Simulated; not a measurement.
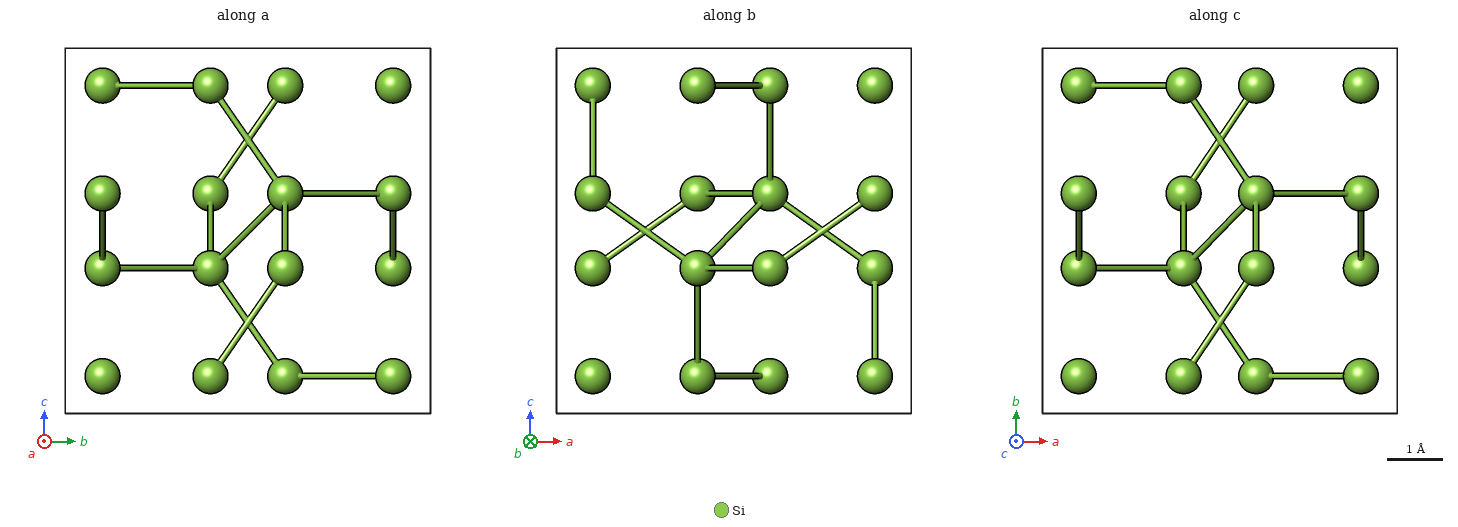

This ball-and-stick model is shown along the a axis, along the b axis and along the c axis. Atoms at the boundary of the conventional unit cell (the box) are drawn once for each face, edge or corner they touch.

The lattice constants are a = 6.567 Å, b = 6.764 Å, c = 6.764 Å, α = 90.00°, β = 90.00°, γ = 90.00°.

Q: What is the cell content?

A: 16 (silicon), counting shared atoms by their share.

Q: State the lattice type.

A: Body-centred orthorhombic.

Q: What is Si bonded to?

A: Four Si in a distorted tetrahedral arrangement at about 2.4 Å.

Q: Is the bonded network molecular, chain-like, layered or three-dimensional?

A: The bonds build a three-dimensional framework.

The starting point was a structure as deposited in the Crystallography Open Database. The cell was then strained or its atoms displaced on purpose. The program was used for an electronic-structure calculation on it.

At this level of theory the cell isn't at rest (stretched, at -5 GPa), so its distances can differ from those at equilibrium, the more so the softer the solid.

Run time: the LDA single point behind this (8 atoms in its input) took 24 s (wall time) on 2 threads of AMD EPYC (Zen 3), with a peak memory of 0.56 GiB. Command: `dft run input.yaml --threads 2 --pin off --max-ram 5120MiB --backend cpu --events-out ev --progress --plain --runs-dir out`. The host was shared with other jobs. The program was a development build.
